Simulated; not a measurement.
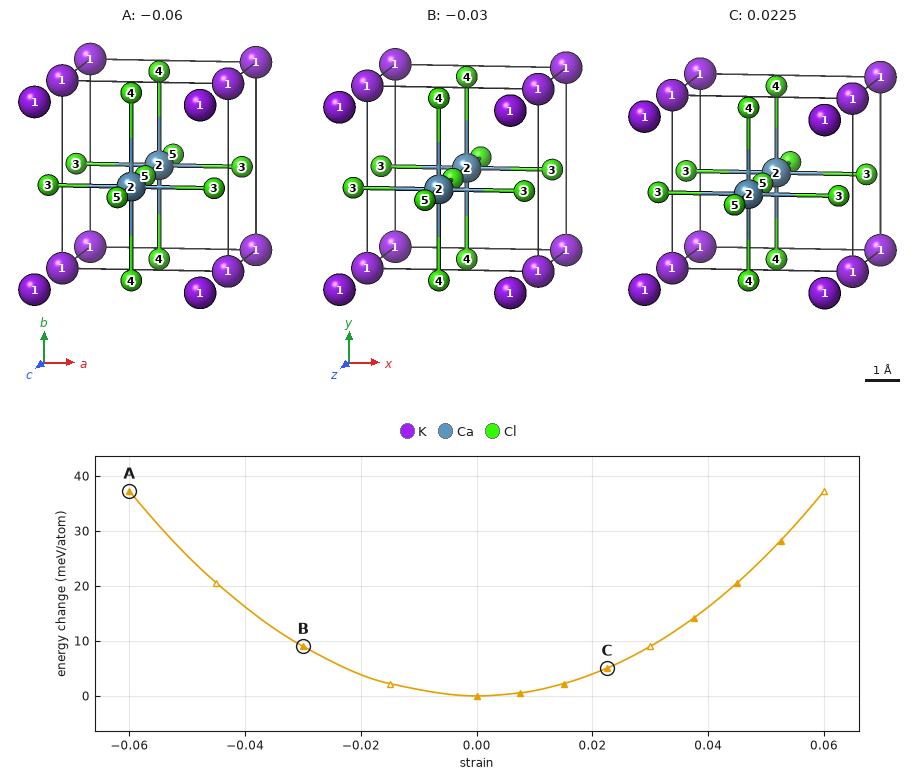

Energy scan for crystalline KCaCl₃ (Pm-3m), in which the cell is strained along x and oppositely along y, with the atoms kept at their fractional coordinates. x, y and z are the Cartesian axes of the input. The lettered frames are marked on the plot. Hollow markers are points alike by symmetry, not computed again. Style: ball-and-stick. Shown: the cell of the calculation, repeated 1 × 1 × 2 with one cell outlined, along the c axis, with a slight tilt.

Computed with DFT PBEsol, scalar-relativistic, plane waves, PAW. (plane-wave cutoff 420 eV; k-point mesh 4 × 4 × 4; occupations gaussian; smearing width 0.05 eV; no spin polarisation). Energies (free energies at the smearing named) are counted from the relaxed crystal.

Q: Describe the profile.

A: The lowest computed point lies at the strain 0.00 (0.0 meV/atom). The end points stand at 37.3 meV/atom (−0.06) and 37.3 meV/atom (0.06). The curvature at zero strain, (1/V) d²E/dε², is about 110 GPa; it is C₁₁ + C₂₂ − 2C₁₂ with clamped ions. The distortion takes the space group from Pm-3m to Pmmm. At the strain −0.06 the cell of the drawing goes a 5.306 → 4.987 Å, b 5.306 → 5.624 Å.

The computed points:

| strain | energy change (meV/atom) |
| --- | --- |
| −0.0600 | 37.3 |
| −0.0450 | 20.6 |
| −0.0300 | 9.0 |
| −0.0150 | 2.2 |
| 0.0000 | 0.0 |
| 0.0075 | 0.6 |
| 0.0150 | 2.2 |
| 0.0225 | 5.1 |
| 0.0300 | 9.0 |
| 0.0375 | 14.2 |
| 0.0450 | 20.6 |
| 0.0525 | 28.3 |
| 0.0600 | 37.3 |

Points that are alike by symmetry were computed once.

Time and hardware: 9 of the runs behind this (PBEsol single point; inputs of 5 atoms) needed 16 to 28 s of wall time each (median 22 s), on one thread of Intel Xeon at 2.5 GHz (Skylake/Cascade Lake). Launch command: `dft run input.yaml --threads 1 --pin off --max-ram 2560MiB --backend cpu --events-out ev --progress --plain --runs-dir out`. The hosts were shared, so the times are rough. The program was a development build.
